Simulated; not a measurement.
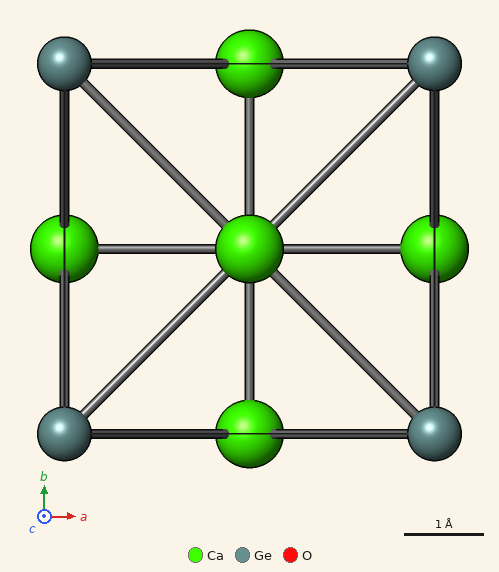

This is the input geometry for a relaxation of a crystal of Ca3GeO (set up in Pm-3m). Style: ball-and-stick. Shown: the cell of the calculation, along the c axis.

Case: relaxed again under DFT LDA, scalar-relativistic, plane waves, PAW.

Theory: DFT LDA, scalar-relativistic, plane waves, PAW.

Input file:
```yaml
crystal:
  lattice:
    - [4.735791114, 0.0, 0.0]
    - [0.0, 4.735791114, 0.0]
    - [0.0, 0.0, 4.735791114]
  atoms:
    - { symbol: Ca, position: [0.5, 0.5, 0.0] }
    - { symbol: Ca, position: [0.0, 0.5, 0.5] }
    - { symbol: Ca, position: [0.5, 0.0, 0.5] }
    - { symbol: Ge, position: [0.0, 0.0, 0.0] }
    - { symbol: O, position: [0.5, 0.5, 0.5] }
basis:
  ecutwfc: 420
kpoints:
  mp_grid: { grid: [8, 8, 8] }
hamiltonian:
  xc: lda
scf:
  occupations: { method: gaussian, width: 0.1 }
output:
  forces: true
  stress: true
  eigenvalues: true
relax:
  adjacent_minimum: "off"
  f_tol: 0.005
  max_steps: 50
  cell: { stress_tol: 0.05 }
```

Command:
```bash
dft run input.yaml --threads 1 --pin off --max-ram 2560MiB --backend cpu --events-out ev --progress --plain --runs-dir out
```

**Where does the relaxation end?**

The atoms keep their places relative to the cell (all moves are under 0.005 Å). The drawn cell changes as follows: a = b = c 4.736 → 4.605 Å (−2.8 %); the volume changes by −8.1 %. Among the contacts that change: Ca1–Ge4 3.349 → 3.256 Å, Ca1–Ca2 3.349 → 3.256 Å, Ca1–O5 2.368 → 2.303 Å. The space group stays Pm-3m (No. 221). Over 4 accepted moves (6 points after the start) the energy falls by 28.5 meV per atom. All forces vanish by symmetry, so only the cell relaxes. The pressure goes from −4.94 to 0.00 GPa. The SCF was repeated twice at an unchanged geometry on a basis and grid sized afresh for the cell, which shifted the energy by 1.2 meV per atom at most.

History of the run:

```csv
step,"E − E(0), meV/atom","pressure, GPa","volume, Å³/atom",note
0,0.00,-4.94,21.243,
1,-27.90,1.70,19.118,
2,-29.58,-0.22,19.620,
3,-29.69,-0.01,19.561,
4,-28.47,-0.11,19.561,"same geometry, new basis"
5,-28.51,0.00,19.531,
6,-28.49,0.00,19.531,"same geometry, new basis"
```

The end point in the same view:

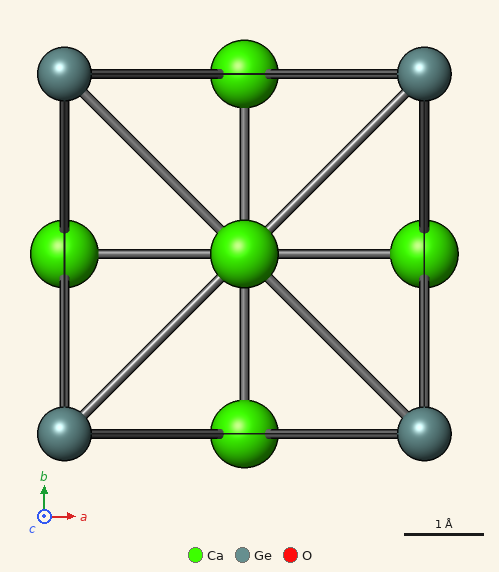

Timing: the LDA cell relaxation behind this (5 atoms in its input) needed 1.7 min (wall time) on one thread of Intel Xeon at 2.5 GHz (Skylake/Cascade Lake), with a peak memory of 0.43 GiB. The host was shared, so the time is rough. The program was a development build.
